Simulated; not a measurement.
Single-point calculation, with input and output: MoC (charge −0.25)

MoC (P-6m2, 2 atoms in the cell, total charge −0.25), computed with DFT PBE, scalar-relativistic, plane waves, PAW, no spin polarisation.

The structure derives from a Materials Project entry. Figures and captions count atoms from 1; the log counts them from 0 in places.

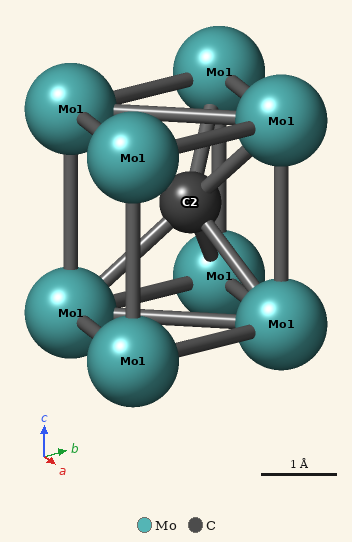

**Figure 1.** The input geometry (ball-and-stick view of the cell of the calculation, seen slightly off an axis; atoms are numbered from 1 in the order of the input). Near neighbours in the crystal (not all of them lie inside the picture): Mo has 6 C at 2.19 Å and 8 Mo at 2.82 to 2.91 Å; C has 6 Mo at 2.19 Å.

The input:
```yaml
crystal:
  lattice:
    - [2.9119914325, 0.0, 0.0]
    - [-1.4559957163, 2.5218585562, 0.0]
    - [0.0, 0.0, 2.82037804]
  atoms:
    - { symbol: Mo, position: [0.0, 0.0, 0.0] }
    - { symbol: C, position: [0.33333333, 0.66666667, 0.5] }
total_charge: -0.25
basis:
  ecutwfc: 420
  fft_grid_basis: typed
kpoints:
  mp_grid: { grid: [15, 15, 12] }
hamiltonian:
  xc: pbe
scf:
  occupations: { method: gaussian, width: 0.05 }
output:
  forces: true
  stress: true
  eigenvalues: true
  bader: true
  write_density: true
  volumetric_format: npy
```

Run on 1 thread of Intel Xeon @ 2.50GHz (Skylake/Cascade Lake), 16 GiB of memory available, shared host.

Command:
```bash
dft run input.yaml --threads 1 --pin off --max-ram 2560MiB --backend cpu --events-out ev --progress --plain --runs-dir out
```

What the program printed:
```
Engine: dft, x86_64-unknown-linux-gnu
Pseudopotentials: kind: paw
Pseudopotential: Mo, paw, valence charge 14, recommended cutoff 420 eV (normal), Mo.paw
Pseudopotential: C, paw, valence charge 4, recommended cutoff 420 eV (normal), C.paw
Functional definition: PBE
  parameter kappa = 0.804
  parameter beta = 0.06672455060314922
  exchange = pbe_x(kappa = kappa, mu = beta*pi^2/3)
  correlation = pbe_c(beta = beta)
Crystal: 2 atoms, lattice volume = 20.712 Å³
Basis set: ecut = 420 eV, 405 PW (Γ), exchange–correlation on 40×40×40 points (8 copies of the dense FFT grid, shifted against one another)
Bands: 14, of which v1, the nominal top of the filled ones, is band 9 counted from 1 (8 counted from 0)
Symmetry: 12 space group operations
Space group: P-6m2 (ITA 187), of the structure as read, at distance tolerance 2.7e-5 Å
k-points: 189 of 2700 (time reversal used)
Non-local potential: Mo, projectors of the file, l = 0: 3, l = 1: 2, l = 2: 2, l = 3: 1
Non-local potential: C, projectors of the file, l = 0: 2, l = 1: 2, l = 2: 1
PAW form: soft (Blöchl's): semilocal exchange-correlation on the pseudo side does not see the compensation charge
PAW one-centre angular grid: Mo, 590 points (default); XC on 64 Gauss nodes
PAW one-centre angular grid: C, 110 points (default); XC on 64 Gauss nodes
Initial density: superposition of atomic densities (neutral atoms scaled as one to the charged cell's electrons: chi_scale 0, normalization atom), corrected by the library's trained network
Initial wavefunctions: pseudopotential atomic-orbital guess
Functional: x = pbe(κ = 0.804, μ = 0.2195149727645171), c = pbe(β = 0.06672455060314922)
SCF iter   1: F=—  HF=-5202.390692 eV  |F-HF|=—  |Δ(HF+E_count)|=         —  Δρ=3.13e-2  dr2=2.25e-1  ethr=1.77e-3  ⟨swp⟩=5.2  Hψ=13935  notcnv=0
preconditioner: auto → none  [metal: Δε(μ)=0.011 eV  Ē_g=10.647 eV  σ=0.050 eV  W_gap=0.13  n_scr=8 (ndim 8)  ℏωp=26.1 eV  f_vac=0.000  D(μ)=0.41/eV (n_scr^D=0)  sad-step TF]
SCF iter   2: F=—  HF=-5202.351815 eV  |F-HF|=—  |Δ(HF+E_count)|=   3.89e-2  Δρ=1.87e-2  dr2=8.90e-2  ethr=1.23e-3  ⟨swp⟩=2.0  Hψ=4862  notcnv=0  defer=61
SCF iter   3: F=—  HF=-5202.330626 eV  |F-HF|=—  |Δ(HF+E_count)|=   2.12e-2  Δρ=1.76e-3  dr2=6.91e-4  ethr=4.87e-4  ⟨swp⟩=2.8  Hψ=4768  notcnv=0  defer=146
SCF iter   4: F=—  HF=-5202.330542 eV  |F-HF|=—  |Δ(HF+E_count)|=   8.46e-5  Δρ=2.45e-4  dr2=6.17e-6  ethr=3.78e-6  ⟨swp⟩=2.5  Hψ=3684  notcnv=0  defer=149
SCF iter   5: F=—  HF=-5202.330552 eV  |F-HF|=—  |Δ(HF+E_count)|=   9.79e-6  Δρ=3.91e-5  dr2=1.74e-7  ethr=3.38e-8  ⟨swp⟩=2.3  Hψ=3905  notcnv=0  defer=149
SCF iter   6: F=-5202.330552 eV  HF=-5202.330552 eV  |F-HF|=2.26e-9  |Δ(HF+E_count)|=   1.43e-8  Δρ=7.44e-6  dr2=3.71e-9  ethr=5.48e-10  ⟨swp⟩=7.5  Hψ=11797  notcnv=0
SCF 1 converged in 6 iterations: F = -5202.330552 eV  dr2 = 3.71e-9
  greatest PAW one-centre occupation: 0.998 electrons in one spin orbital (limit 2), on the Mo atom at site 0 (counted from 0), in its partial waves of l = 0
```

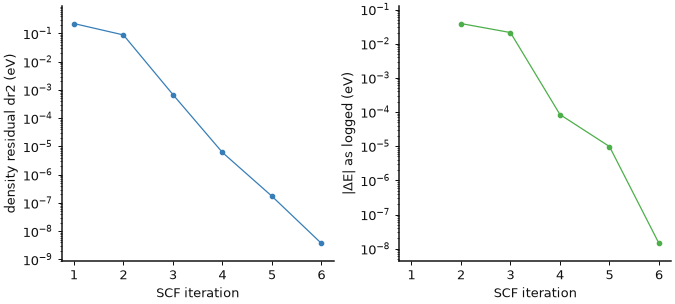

**Figure 2.** Convergence of the self-consistent field: density residual dr2 and size of the energy change against the SCF iteration. The residual falls at every step.

```
SCF converged after 6 iterations
Free energy (F): -5202.330552 eV
Harris-Foulkes:  -5202.330552 eV  (|F-HF|=2.26e-9)
Internal energy: -5202.330021 eV  (E = F + TS)
E sigma→0 (E₀):  -5202.330286 eV
Entropy (-TS):   -0.000530 eV (-0.265 meV/atom)
Fermi energy:    19.935805 eV
--- Per-component energies (eV) ---
  E_band       = -29.343332
  E_kinetic    = 537.653129
  E_local      = -860.278483  (includes V_loc(G=0)·N_el)
  E_nonlocal   = 169.455511
  E_hartree    = 284.268024
  E_xc         = -235.784874
  E_vxc        = -294.257849  (∫ρ·V_xc dr)
  E_paw        = -3300.447298  (= ΣΔE_a)
  E_vpaw       = -150.452458  (= ΣTr[D̂ρ^β])
  E_aug_tail   = 0.000050  (compensation charges beyond the density's cutoff)
  E_ewald      = -1797.196081
  E_smearing   = -0.000530  (= −TS)
  E_closure    = -0.000000  (closes the sum)
  E_deformation_potential = -6.909958  (in the stress; not in F)
  Σ components = -5202.330552   (vs F -5202.330552, Δ=0.00e0)
--- Forces (eV/Å), atoms counted from 1 ---
  atom   1  Mo    -0.00000000    -0.00000000     0.00000000
  atom   2  C     -0.00000000    -0.00000000     0.00000000
  max |Σ_I F_I| component: 4.07e-16 eV/Å
--- Stress (GPa, compression-positive) ---
       -7.375668       0.000000       0.000000
        0.000000      -7.375668       0.000000
        0.000000       0.000000      -6.671196
  P = ⅓ Tr σ = -7.1408 GPa (-71.408 kbar)
--- Band table (eV; the first three rows and the last of 189) ---
  k-point 0: bands = ["-41.7190", "-15.5187", "-15.3654", "-15.3654", "5.8524", "15.2060", "15.9861", "15.9861", "19.6364", "21.5973", "21.5973", "24.5196", "24.5196", "26.2291"]
  k-point 1: bands = ["-41.7132", "-15.5789", "-15.3602", "-15.3602", "6.0073", "15.1678", "16.0577", "16.0577", "19.5854", "21.1791", "21.1791", "24.7152", "24.7152", "26.3414"]
  k-point 2: bands = ["-41.6974", "-15.7409", "-15.3457", "-15.3457", "6.4502", "14.9236", "16.2616", "16.2616", "19.6515", "20.3297", "20.3297", "24.8705", "24.8705", "26.6597"]
  k-point 188: bands = ["-41.5067", "-16.1433", "-15.8857", "-15.8236", "8.5528", "12.2716", "14.2163", "17.9594", "18.6361", "22.7560", "24.5240", "25.7267", "28.0078", "29.7814"]
--- Bader charges: 2 sites ---
  site symbol  charge [e]  shift [e]
     0     Mo      1.1012     0.0004
     1      C     -1.3512     0.0004
  estimated error of the sums over rays = 5.4e-4 e
```

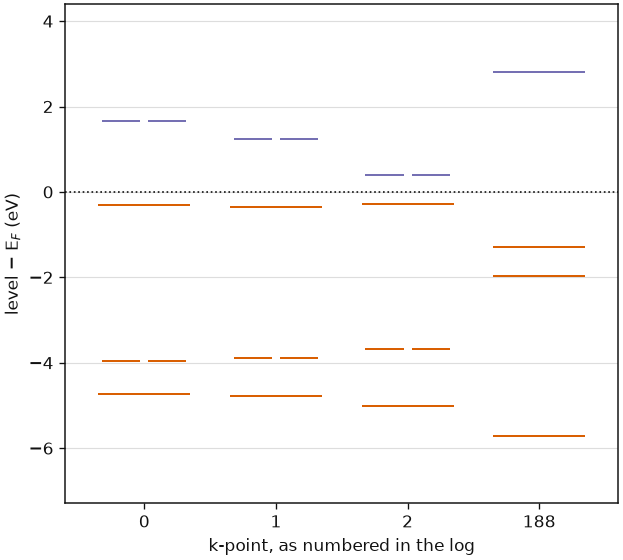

**Figure 3.** Kohn–Sham levels near the Fermi level (dotted) at the few k-points that the log prints; levels within 0.02 eV of each other stand side by side. The system is metallic on the full mesh.

Results in brief:

| quantity | value |
| --- | --- |
| outcome | converged |
| space group (tolerance 0.01 Å) | P-6m2 (187) |
| electrons treated | 18.250 |
| free energy | −5202.3306 eV |
| Fermi energy | 19.936 eV |
| gap on the k-point mesh | none (metallic) |
| pressure | −7.14 GPa |
| largest force (length of the vector) | under 0.001 eV/Å |
| wall time | 22 s |
| peak memory | 0.41 GiB |
